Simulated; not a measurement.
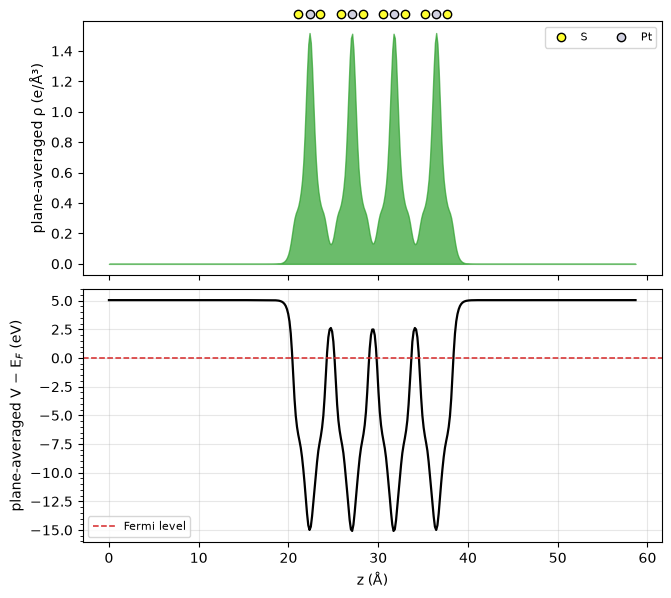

*PtS₂ (slab). Plane average of the electrostatic potential energy of an electron and of the valence charge density (pseudo) across the slab. Circles mark the heights of the atoms.*

The calculation used an electronic-structure code, DFT PBE+D3(BJ), scalar-relativistic, plane waves, PAW.

Core electrons are frozen (PAW), and the valence fields are smoothed inside the atomic spheres.

Input file:

```
crystal:
  lattice:
    - [3.5830653973, 0.0, 0.0]
    - [-1.7915326987, 3.1030256575, 0.0]
    - [0.0, 0.0, 58.808916465]
  atoms:
    - { symbol: S, position: [0.6666666667, 0.3333333333, 0.3605274572] }
    - { symbol: Pt, position: [0.0, 0.0, 0.3810386337] }
    - { symbol: S, position: [0.3333333333, 0.6666666667, 0.4015498101] }
    - { symbol: S, position: [0.6666666667, 0.3333333333, 0.4398350348] }
    - { symbol: Pt, position: [0.0, 0.0, 0.4603462112] }
    - { symbol: S, position: [0.3333333333, 0.6666666667, 0.4808573876] }
    - { symbol: S, position: [0.6666666667, 0.3333333333, 0.5191426124] }
    - { symbol: Pt, position: [0.0, 0.0, 0.5396537888] }
    - { symbol: S, position: [0.3333333333, 0.6666666667, 0.5601649652] }
    - { symbol: S, position: [0.6666666667, 0.3333333333, 0.5984501899] }
    - { symbol: Pt, position: [0.0, 0.0, 0.6189613663] }
    - { symbol: S, position: [0.3333333333, 0.6666666667, 0.6394725428] }
  periodic: [true, true, false]
basis:
  ecutwfc: 420
kpoints:
  mp_grid: { grid: [12, 12, 1] }
hamiltonian:
  xc: pbe
  dispersion: d3bj
scf:
  occupations: { method: gaussian, width: 0.02 }
output:
  forces: true
  stress: true
  eigenvalues: true
  write_density: true
  write_potential: true
  elf: true
  volumetric_format: npy
relax:
  adjacent_minimum: "off"
  f_tol: 0.005
  max_steps: 80
  cell: { stress_2d_tol: 0.02 }
```

Command:

```sh
dft run input.yaml --threads 8 --pin off --max-ram 22528MiB --backend cpu --events-out ev --progress --plain --runs-dir out
```

The fields are those of the relaxed geometry.

Question: How far above the Fermi level of the calculation is the vacuum level?

Answer: 5.0 eV. The slab has a gap, so where the Fermi level lies in it, or at its edge, is a convention, and this isn't a work function in the metallic sense.

Question: What are the slab's thickness and the vacuum gap?

Answer: The outermost nuclei are 16.6 Å apart, in 12 atomic planes; the rest of the cell's height, 42.2 Å, is vacuum.

Run time: a run of the PBE+D3(BJ) cell relaxation behind this (12 atoms in its input) took 87 s of wall time on 8 threads of Intel Xeon Platinum 8259CL (Skylake/Cascade Lake), with a peak memory of 2.6 GiB. The host was shared, so the time is rough. The program was a development build.
